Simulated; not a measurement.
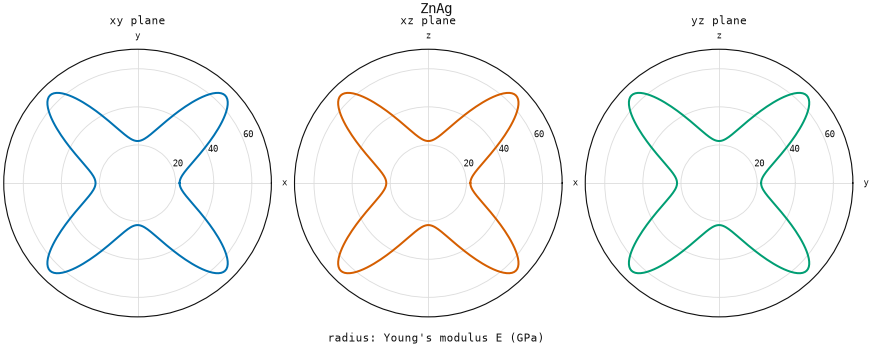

The figure shows the Young's modulus as a function of direction in the xy, xz and yz planes for ZnAg, space group Pm-3m (No. 221).

Starting cell:
```yaml
crystal:
  lattice:
    - [3.10051, 0.00000, 0.00000]
    - [0.00000, 3.10051, 0.00000]
    - [0.00000, 0.00000, 3.10051]
  atoms:
    - { symbol: Zn, position: [0.50000, 0.50000, 0.50000] }
    - { symbol: Ag, position: [0.00000, 0.00000, 0.00000] }
```

How it was computed, with an electronic-structure code: elastic stress-strain coefficients at zero temperature from small strains of the given cell, Voigt order xx yy zz yz xz xy, Cartesian axes of the cell vectors; plane waves with PAW datasets, Γ-centred k mesh. Level: PBEsol, no spin polarisation.

- wave cutoff: 420 eV
- k mesh: 14×14×14
- occupations: Fermi–Dirac
- smearing width: 0.15 eV
- ions: relaxed
- strain amplitude: 0.005

This calculation gives: bulk modulus 125.7 GPa, shear modulus 31.8 GPa, least Young's modulus over all directions 22.1 GPa and largest 185.6 GPa.

Now the cell is compressed by 2.9 % in volume, to 14.47 Å³/atom. What happens?

The bulk modulus rises from 125.7 to 146.5 GPa (+17 %), the shear modulus rises from 31.8 to 37.0 GPa (+16 %), the least Young's modulus over all directions rises from 22.1 to 27.0 GPa (+22 %) and the largest rises from 185.6 to 211.8 GPa (+14 %). The shift of the bulk modulus amounts to a pressure derivative K′ = −d ln K/d ln V of 5.18.

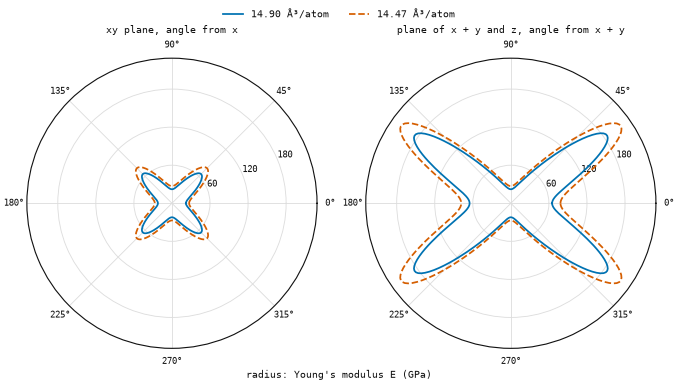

The two results together.

For both, limits of the calculation: metal sensitive to the k mesh.

Timing: of two timed runs behind this (PBEsol elastic-constant; inputs of 2 atoms), the shorter needed 92 s of wall time and the longer 98 s, on one thread of Arm Neoverse V2. Launch command: `dft run input.yaml --threads 1 --pin off --max-ram 3072MiB --backend cpu --events-out ev --progress --plain --runs-dir out`. The hosts were shared with other jobs. The program was a development build.
